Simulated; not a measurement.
# Single-point calculation of Ta$_{16}$SiH$_{4}$N$_{16}$ (part 2 of 2)

The same run, continued: Ta$_{16}$SiH$_{4}$N$_{16}$ (slab, 37 atoms in the cell); DFT PBE, scalar-relativistic, plane waves, PAW, no spin polarisation; cutoff 420 eV, 4×3×1 k-mesh, Gaussian smearing of 0.1 eV. The structure derives from an entry of the Crystallography Open Database. It belongs to a series of runs on one base structure; here: the whole at its places in the relaxed adsorbed structure.

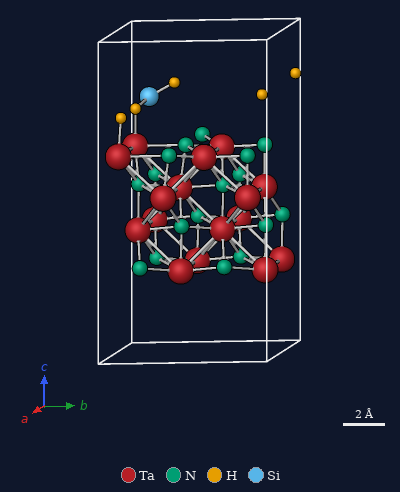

*The input geometry (ball-and-stick view of the cell of the calculation, with the vacuum cut short, seen slightly off an axis).*

## Output, continued
```
--- Forces (eV/Å), atoms counted from 1 ---
  atom   1  Ta     0.02270066     0.20614240     0.51909926
  atom   2  Ta    -0.00024409     0.21792698     0.50763822
  atom   3  Ta    -0.03198079     0.20895266     0.50222470
  atom   4  Ta    -0.01182564     0.27621021     0.54309799
  atom   5  N      0.01075354    -0.43008776     0.41001746
  atom   6  N      0.00021081    -0.46117045     0.49916547
  atom   7  N      0.00302006    -0.45561235     0.49318089
  atom   8  N      0.01271047    -0.46148490     0.49787540
  atom   9  Ta     0.03178121     0.10339268    -0.65099917
  atom  10  Ta    -0.00414893     0.13210885    -0.18631811
  atom  11  Ta    -0.03262865     0.09072172    -0.66561569
  atom  12  Ta     0.00062456     0.13302395    -0.33953259
  atom  13  N      0.00073644    -0.02098601    -0.40088509
  atom  14  N     -0.00358294     0.22656215    -0.65834864
  atom  15  N     -0.00176609     0.01586574    -0.40723279
  atom  16  N      0.00317147     0.21981951    -0.66224457
  atom  17  Ta     0.00240114     0.00177760    -0.00542561
  atom  18  Ta     0.00228577    -0.00506680    -0.00763912
  atom  19  Ta    -0.00399705     0.00082982    -0.00553595
  atom  20  Ta    -0.00215693    -0.00287455     0.00201387
  atom  21  N     -0.00088912    -0.00385851    -0.00451550
  atom  22  N      0.00214851    -0.00009965     0.00321995
  atom  23  N      0.00001300    -0.00107796     0.00501395
  atom  24  N     -0.00122550    -0.00059650     0.00395126
  atom  25  Ta     0.00005969    -0.00197311    -0.00789922
  atom  26  Ta    -0.00115862     0.00907392     0.00293633
  atom  27  Ta     0.00052131    -0.00094661    -0.01228966
  atom  28  Ta    -0.00026333     0.00844331     0.00078762
  atom  29  N      0.00174391     0.00256314     0.00251329
  atom  30  N      0.01204589    -0.00223015     0.00195509
  atom  31  N      0.00003760    -0.01352100     0.01030407
  atom  32  N     -0.01024469    -0.00378264     0.00568107
  atom  33  H     -0.00081298    -0.00180752    -0.00024396
  atom  34  Si    -0.00223614    -0.00097137     0.00705409
  atom  35  H      0.00228094     0.00009482    -0.00113417
  atom  36  H     -0.00099290     0.01771344    -0.01201930
  atom  37  H      0.00090773    -0.00310064     0.01005176
  max |Σ_I F_I| component: 9.74e-5 eV/Å
--- Band table (eV; the first three rows and the last of 7) ---
  k-point 0: bands = ["-65.5892", "-65.5740", "-65.5567", "-65.5509", "-65.5402", "-65.5064", "-65.2218", "-65.1856", "-65.1251", "-65.0925", "-65.0869", "-65.0596", "-65.0479", "-65.0107", "-64.9242", "-64.8920", "-32.6900", "-32.4232", "-32.3896", "-32.3604", "-32.3354", "-32.3191", "-32.2969", "-32.2832", "-32.2104", "-32.1980", "-32.1901", "-32.1772", "-32.1624", "-32.1475", "-32.1282", "-32.0810", "-32.0421", "-31.9860", "-31.9579", "-31.9382", "-31.9187", "-31.8987", "-31.8806", "-31.8657",
      "-31.8526", "-31.7797", "-31.7461", "-31.7263", "-31.6510", "-31.6329", "-31.6250", "-31.5938", "-31.5888", "-31.5710", "-31.5680", "-31.5527", "-31.4889", "-31.4664", "-31.4532", "-31.4417", "-31.4387", "-31.4083", "-31.3649", "-31.3608", "-31.2660", "-31.2567", "-31.2427", "-31.1426", "-13.8833", "-12.8301", "-12.4514", "-12.3803", "-12.3486", "-12.2961", "-12.2370", "-12.0680", "-12.0539", "-11.6715", "-11.5937", "-11.5312", "-11.5168", "-11.1683", "-11.1059", "-10.9363",
      "-6.3849", "-5.1065", "-4.4613", "-4.4353", "-4.3898", "-3.9782", "-3.8564", "-3.7240", "-3.6601", "-3.6343", "-3.6108", "-3.3843", "-3.2875", "-3.1705", "-3.0142", "-2.8845", "-2.7884", "-2.5197", "-2.3682", "-2.3141", "-2.2893", "-2.1332", "-2.0035", "-1.8742", "-1.8712", "-1.7687", "-1.7470", "-1.7044", "-1.5677", "-1.4768", "-1.4295", "-1.3851", "-1.3720", "-1.2422", "-1.1068", "-1.0955", "-0.8831", "-0.8549", "-0.8030", "-0.7364",
      "-0.6619", "-0.6460", "-0.5818", "-0.5419", "-0.4446", "-0.3530", "-0.2357", "-0.1827", "0.0824", "0.1826", "0.1909", "0.4249", "0.7197", "0.7985", "0.8633", "1.0875", "1.1561", "1.5152", "1.7006", "1.9650", "1.9726", "2.2386", "2.4284", "2.6423", "2.6616", "2.8472", "2.9962", "3.4165", "3.4250", "3.4736", "3.7419", "3.7852", "3.9591", "4.0566", "4.3110", "4.7037", "4.7970", "4.8296", "5.0143", "5.2570",
      "5.2855", "5.3448", "5.6213", "5.6954", "5.8530", "5.8749", "5.9533", "6.0200", "6.0606", "6.1156", "6.1871", "6.2160", "6.3122", "6.3571", "6.4326", "6.5078", "6.5413", "6.7034", "6.8551", "6.8890", "6.9856", "7.0378", "7.1391", "7.1850", "7.2061"]
  k-point 1: bands = ["-65.5891", "-65.5740", "-65.5567", "-65.5509", "-65.5402", "-65.5064", "-65.2218", "-65.1856", "-65.1251", "-65.0926", "-65.0869", "-65.0596", "-65.0478", "-65.0107", "-64.9242", "-64.8920", "-32.6895", "-32.4144", "-32.3797", "-32.3531", "-32.3299", "-32.3148", "-32.2911", "-32.2816", "-32.2265", "-32.2124", "-32.2066", "-32.1674", "-32.1610", "-32.1514", "-32.1237", "-32.0959", "-32.0545", "-31.9863", "-31.9594", "-31.9381", "-31.9314", "-31.8975", "-31.8780", "-31.8571",
      "-31.8431", "-31.7755", "-31.7472", "-31.7325", "-31.6549", "-31.6316", "-31.6244", "-31.5847", "-31.5722", "-31.5677", "-31.5613", "-31.5509", "-31.4912", "-31.4680", "-31.4672", "-31.4439", "-31.4367", "-31.4104", "-31.3658", "-31.3604", "-31.2724", "-31.2480", "-31.2443", "-31.1439", "-13.6432", "-13.0249", "-12.6409", "-12.3370", "-12.3052", "-12.2868", "-12.2370", "-12.0555", "-11.9659", "-11.7811", "-11.5290", "-11.5147", "-11.5090", "-11.1817", "-11.1642", "-10.9382",
      "-6.3734", "-4.7820", "-4.4437", "-4.4289", "-4.3141", "-4.2687", "-4.1958", "-4.1481", "-3.7903", "-3.6472", "-3.6057", "-3.5588", "-3.3161", "-3.2522", "-3.1715", "-3.0386", "-2.9754", "-2.6799", "-2.1637", "-2.0993", "-2.0876", "-2.0557", "-1.8232", "-1.7278", "-1.6923", "-1.6782", "-1.6611", "-1.5918", "-1.5231", "-1.4656", "-1.2891", "-1.1473", "-1.1284", "-1.0877", "-0.9557", "-0.9236", "-0.9041", "-0.8219", "-0.8043", "-0.7426",
      "-0.7029", "-0.5940", "-0.5265", "-0.5203", "-0.3916", "-0.3731", "-0.2889", "-0.2361", "-0.0743", "-0.0455", "0.0782", "0.5578", "0.6298", "0.6637", "1.3233", "1.4518", "1.5712", "1.7540", "1.8328", "2.0107", "2.0541", "2.2576", "2.2890", "2.4892", "2.5712", "2.9403", "3.0399", "3.1439", "3.1584", "3.2242", "3.7621", "3.8614", "3.9910", "4.0283", "4.3564", "4.4487", "4.4952", "4.5965", "4.8522", "4.9991",
      "5.0687", "5.2954", "5.3370", "5.6692", "5.7727", "5.8909", "5.9732", "5.9927", "6.0650", "6.0659", "6.1420", "6.2742", "6.3080", "6.3687", "6.4154", "6.6660", "6.7178", "6.8256", "6.8657", "6.8720", "6.8888", "6.9648", "7.0714", "7.1115", "7.2079"]
  k-point 2: bands = ["-65.5850", "-65.5690", "-65.5551", "-65.5526", "-65.5452", "-65.5105", "-65.2165", "-65.1909", "-65.1196", "-65.0924", "-65.0877", "-65.0644", "-65.0425", "-65.0162", "-64.9197", "-64.8965", "-32.5936", "-32.4023", "-32.3640", "-32.3481", "-32.3245", "-32.3137", "-32.2810", "-32.2611", "-32.1847", "-32.1769", "-32.1696", "-32.1609", "-32.1330", "-32.1242", "-32.0898", "-32.0465", "-32.0236", "-32.0130", "-31.9734", "-31.9296", "-31.9071", "-31.8899", "-31.8498", "-31.8280",
      "-31.7974", "-31.7894", "-31.7625", "-31.7207", "-31.6941", "-31.6662", "-31.6614", "-31.6263", "-31.6161", "-31.6080", "-31.5768", "-31.5528", "-31.5180", "-31.5034", "-31.4741", "-31.4504", "-31.4394", "-31.4229", "-31.4070", "-31.3622", "-31.3498", "-31.3209", "-31.2430", "-31.2185", "-13.6487", "-12.7019", "-12.5123", "-12.5012", "-12.3667", "-12.2807", "-12.2437", "-12.1132", "-12.0026", "-11.6316", "-11.6257", "-11.5359", "-11.5241", "-11.2307", "-11.1028", "-10.9597",
      "-6.3449", "-4.7992", "-4.2266", "-4.2005", "-4.1891", "-3.8641", "-3.7980", "-3.7782", "-3.6847", "-3.4714", "-3.4281", "-3.3474", "-3.1582", "-3.0651", "-3.0371", "-2.8939", "-2.8707", "-2.6481", "-2.4790", "-2.3839", "-2.2232", "-2.1588", "-2.0991", "-2.0175", "-1.8686", "-1.8340", "-1.8042", "-1.6539", "-1.5716", "-1.5161", "-1.5006", "-1.4214", "-1.4000", "-1.3027", "-1.0640", "-1.0410", "-0.9861", "-0.8475", "-0.7729", "-0.7265",
      "-0.6636", "-0.6191", "-0.5635", "-0.4948", "-0.4081", "-0.3549", "-0.3058", "-0.2367", "-0.1625", "-0.1309", "0.1044", "0.2409", "0.8519", "1.1217", "1.2444", "1.3665", "1.5281", "1.6584", "1.8048", "1.9400", "2.0721", "2.2877", "2.3308", "2.4584", "2.6036", "2.8498", "3.0467", "3.2018", "3.2381", "3.2628", "3.5309", "3.6174", "3.8476", "4.1448", "4.4028", "4.4292", "4.4987", "4.6061", "4.7974", "4.9744",
      "5.0822", "5.2046", "5.3036", "5.5737", "5.6834", "5.7865", "5.8746", "5.9380", "5.9941", "6.0540", "6.0939", "6.2346", "6.3026", "6.3979", "6.4648", "6.4999", "6.6483", "6.6893", "6.7624", "6.7934", "6.9473", "6.9509", "7.0215", "7.0645", "7.1418"]
  k-point 6: bands = ["-65.5790", "-65.5611", "-65.5574", "-65.5568", "-65.5475", "-65.5157", "-65.2049", "-65.2025", "-65.1087", "-65.1033", "-65.0762", "-65.0759", "-65.0297", "-65.0289", "-64.9112", "-64.9050", "-32.3784", "-32.3711", "-32.3558", "-32.3403", "-32.3280", "-32.3168", "-32.2999", "-32.2697", "-32.2302", "-32.2099", "-32.1866", "-32.1526", "-32.0787", "-32.0689", "-32.0089", "-32.0000", "-31.9630", "-31.9525", "-31.9381", "-31.9325", "-31.8828", "-31.8471", "-31.8368", "-31.8189",
      "-31.8159", "-31.8047", "-31.7441", "-31.7389", "-31.7010", "-31.6915", "-31.6851", "-31.6737", "-31.6472", "-31.6401", "-31.5714", "-31.5643", "-31.5467", "-31.5415", "-31.5351", "-31.5223", "-31.4646", "-31.4563", "-31.4326", "-31.4141", "-31.3847", "-31.3797", "-31.2676", "-31.2499", "-13.1588", "-12.9246", "-12.6877", "-12.4833", "-12.3380", "-12.3115", "-12.1951", "-12.1442", "-11.8835", "-11.7559", "-11.6553", "-11.5036", "-11.4192", "-11.3429", "-11.1111", "-10.9756",
      "-6.3056", "-4.2874", "-4.0623", "-3.9800", "-3.8520", "-3.8396", "-3.7645", "-3.6973", "-3.4524", "-3.4293", "-3.3586", "-3.3191", "-3.2283", "-3.1328", "-2.9835", "-2.8571", "-2.8067", "-2.7079", "-2.6261", "-2.4905", "-2.4108", "-2.2345", "-2.1555", "-2.0326", "-1.9434", "-1.9258", "-1.8577", "-1.7332", "-1.6439", "-1.5710", "-1.4346", "-1.3475", "-1.3044", "-1.2510", "-1.1758", "-1.0598", "-0.9621", "-0.8747", "-0.8368", "-0.7966",
      "-0.7349", "-0.6447", "-0.4918", "-0.4719", "-0.3955", "-0.3570", "-0.3490", "-0.2630", "-0.1764", "-0.1437", "0.0109", "0.1579", "1.1257", "1.2832", "1.4867", "1.7085", "1.7308", "1.8805", "1.9627", "2.1065", "2.1504", "2.1843", "2.3499", "2.4028", "2.4623", "2.6490", "2.8595", "2.9104", "2.9405", "2.9904", "3.1055", "3.5970", "4.1210", "4.1750", "4.2401", "4.3425", "4.3509", "4.5546", "4.6611", "4.8205",
      "4.8716", "4.9886", "5.1776", "5.2779", "5.3725", "5.4599", "5.5291", "5.6290", "5.7226", "5.9186", "5.9674", "6.0334", "6.0925", "6.1993", "6.3450", "6.4022", "6.4870", "6.5252", "6.6178", "6.7045", "6.8106", "6.8800", "6.9787", "7.0617", "7.1127"]
```

## Key numbers

- outcome: converged
- electrons treated: 296
- free energy: −165780.0475 eV
- work function, top face: 4.37 eV
- work function, bottom face: 4.20 eV
- Fermi energy: 3.080 eV
- gap on the k-point mesh: none (metallic)
- work function (upper face): 4.37 eV
- largest force (length of the vector): 0.698 eV/Å
- hardware: 4 threads of Intel Xeon (Granite Rapids), 16 GiB of memory available, shared host
- wall time: 29 s (CPU time 1.9 min)
- peak memory: 4.1 GiB

## Remarks

Spin–orbit coupling is left out, which matters for Ta.
